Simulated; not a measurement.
# Calculations on InP3

**1. Relaxation**

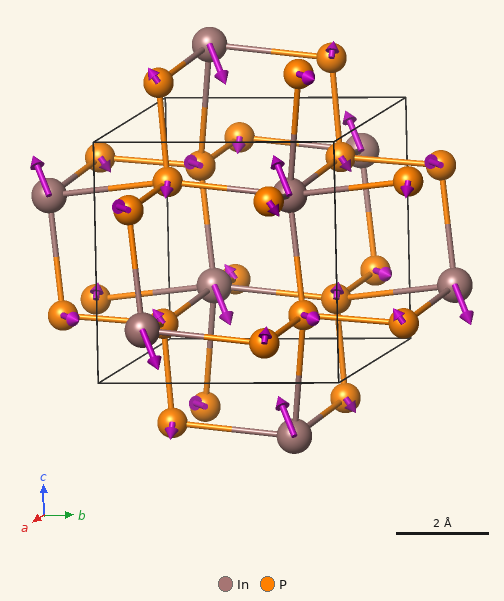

A relaxation of crystalline InP3 (set up in C2/m). The starting structure is drawn; purple arrows show the displacements (the part carried along by the change of the cell is left out), 20 times their true length.

The picture is a ball-and-stick view of the cell of the calculation, seen slightly off an axis.

Case: biaxial strain in the a-b plane of +2.0 %; c and atoms relaxed.

Computed with DFT r2SCAN, scalar-relativistic, plane waves, PAW. Settings: plane-wave cutoff 500 eV; k-point mesh 6 × 6 × 6; occupations gaussian; smearing width 0.1 eV; no spin polarisation; cell relaxed at fixed a, b, gamma; force threshold 0.008 eV/Å; at most 40 steps.

Question: What did the optimiser do to the structure, and how much energy did it gain?

Answer: After 5 accepted moves (7 points after the start) the energy has fallen by 47.1 meV per cell of the calculation. Largest force component: 0.47 eV/Å at the start, 0.00094 eV/Å at the end. Pressure: −1.96 GPa at the start and −1.31 GPa at the end. The SCF was repeated twice at an unchanged geometry on a basis and grid sized afresh for the cell, which shifted the energy by 0.1 meV per cell of the calculation at most. The largest moves relative to the cell, 0.053 Å, are those of In atoms. By element the largest moves are In 0.053 Å, P 0.038 Å. The volume changes by −0.4 %, with a = b unchanged at 5.588 Å, c 5.415 → 5.391 Å (−0.4 %). Among the contacts that change: In–P 2.633 → 2.673 Å, P–P 2.249 → 2.212 Å, In–P 2.895 → 2.864 Å, In–P 2.715 → 2.689 Å. Among the angles between lasting bonds that change: In–P–In 156.7° → 153.6°, P–In–P 156.7° → 153.6°, P–In–P 91.6° → 89.1°. The space group stays C2/m (No. 12). Cost: 2.2 min on 2 threads of Intel(R) Xeon(R) Platinum 8488C (Sapphire Rapids), on a shared host, peak memory 1.1 GiB.

**2. Relaxation**

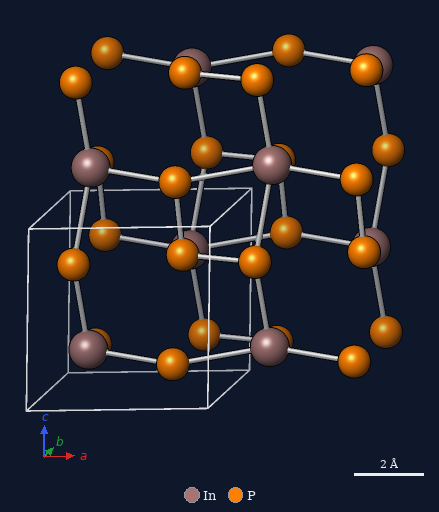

This is the input geometry for a relaxation of crystalline InP3 (set up in R-3m). A ball-and-stick model of the cell of the calculation, repeated 2 × 1 × 2 with one cell outlined, seen slightly off an axis.

These are results of DFT r2SCAN, scalar-relativistic, plane waves, PAW, not measurements.

Input
```yaml
crystal:
  lattice:
    - [3.7244993001, 2.1503406735, 3.295]
    - [-3.7244993001, 2.1503406735, 3.295]
    - [0.0, -4.300681347, 3.295]
  atoms:
    - { symbol: In, position: [0.2755, 0.2755, 0.2755] }
    - { symbol: In, position: [0.7245, 0.7245, 0.7245] }
    - { symbol: P, position: [0.7963, 0.2414, 0.7963] }
    - { symbol: P, position: [0.7963, 0.7963, 0.2414] }
    - { symbol: P, position: [0.2414, 0.7963, 0.7963] }
    - { symbol: P, position: [0.2037, 0.7586, 0.2037] }
    - { symbol: P, position: [0.7586, 0.2037, 0.2037] }
    - { symbol: P, position: [0.2037, 0.2037, 0.7586] }
basis:
  ecutwfc: 500
kpoints:
  mp_grid: { grid: [6, 6, 6] }
hamiltonian:
  xc: r2scan
scf:
  occupations: { method: gaussian, width: 0.01 }
output:
  forces: true
  stress: true
  eigenvalues: true
relax:
  adjacent_minimum: "off"
  f_tol: 0.005
  max_steps: 80
  cell: { stress_tol: 0.05 }
```

Run as
```bash
dft run input.yaml --threads 2 --pin off --max-ram 5120MiB --backend cpu --events-out ev --progress --plain --runs-dir out
```

Q: Where does the relaxation end?

A: After 5 accepted moves (6 points after the start) the energy has fallen by 32.6 meV per cell of the calculation. Largest force component: 0.066 eV/Å at the start, 0.0019 eV/Å at the end. Pressure: 1.58 GPa at the start and 0.01 GPa at the end. At 1 point the geometry stayed and the basis and grid were re-selected for the new cell (energy shift of 0.6 meV per cell of the calculation at most each time). The largest moves relative to the cell, 0.056 Å, are those of In1 and In2. In1 goes along [−1 −1 −1]. Largest moves by element: In 0.056 Å, P 0.024 Å. The drawn cell changes as follows: a = b = c 5.418 → 5.480 Å (+1.1 %), α 86.9° → 86.1°, β 86.9° → 86.1°, γ 86.9° → 86.1°; the volume changes by +3.2 %. Some distances before and after: In1–P6 2.636 → 2.667 Å, In1–P6 (another image) 2.898 → 2.920 Å.

After the run, drawn alike:

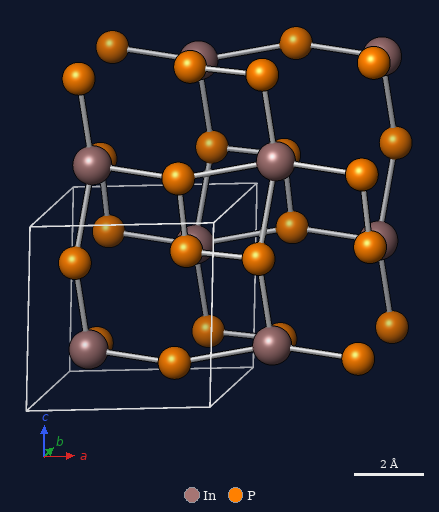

**3. Series**

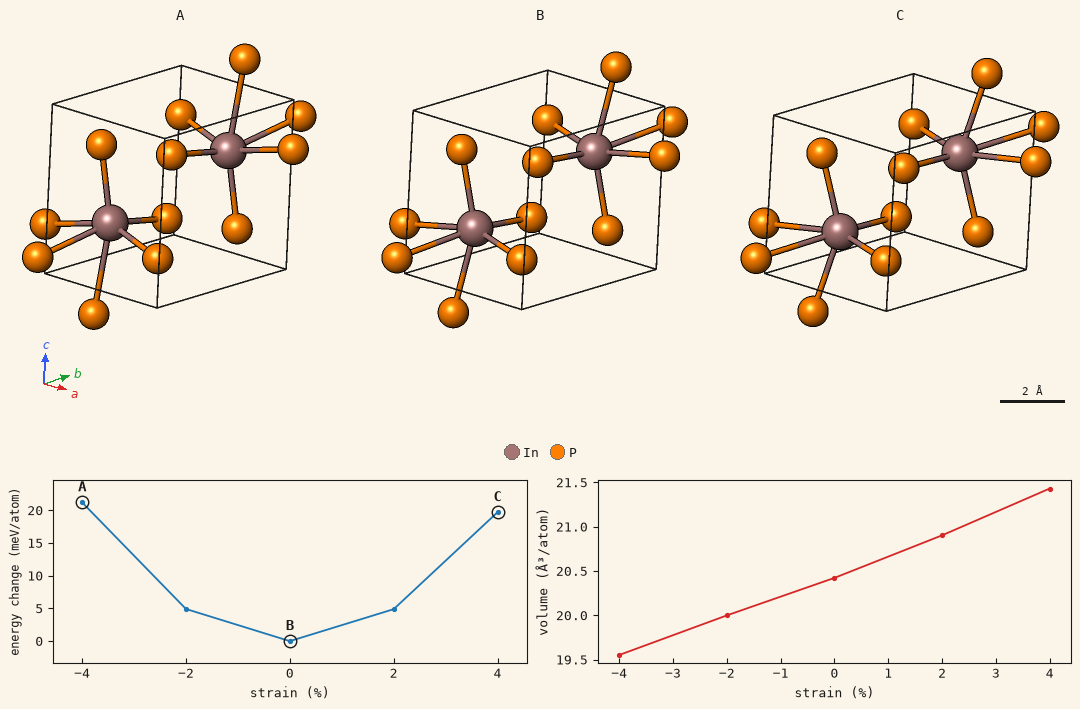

Members of a series of calculations on crystalline InP3 (set up in R-3m), marked on the first curve. A ball-and-stick model of the cell of the calculation, seen from a free direction.

The calculation used DFT r2SCAN, scalar-relativistic, plane waves, PAW. Set-up: plane-wave cutoff 500 eV; k-point mesh 6 × 6 × 6; occupations gaussian; smearing width 0.1 eV; no spin polarisation.

Question: Describe the series.

Answer: Biaxial strain in the a–b plane, c and atoms relaxed. A (strain −4.0 %): energy change 21.2 meV/atom, volume 19.55 Å³ per atom. B (strain 0.0 %): energy change 0.0 meV/atom, volume 20.42 Å³ per atom. C (strain 4.0 %): energy change 19.7 meV/atom, volume 21.43 Å³ per atom. The rest compares A with C. Cell: a = b 5.260 → 5.698 Å (+8.3 %), c 5.689 → 5.317 Å (−6.5 %), α 86.4° → 86.0°, β 86.4° → 86.0°. Volume +9.6 %. Among the bonded contacts that change: In–P 2.797 → 3.088 Å, In–P 3.117 → 2.828 Å, In–P 2.620 → 2.677 to 2.717 Å.
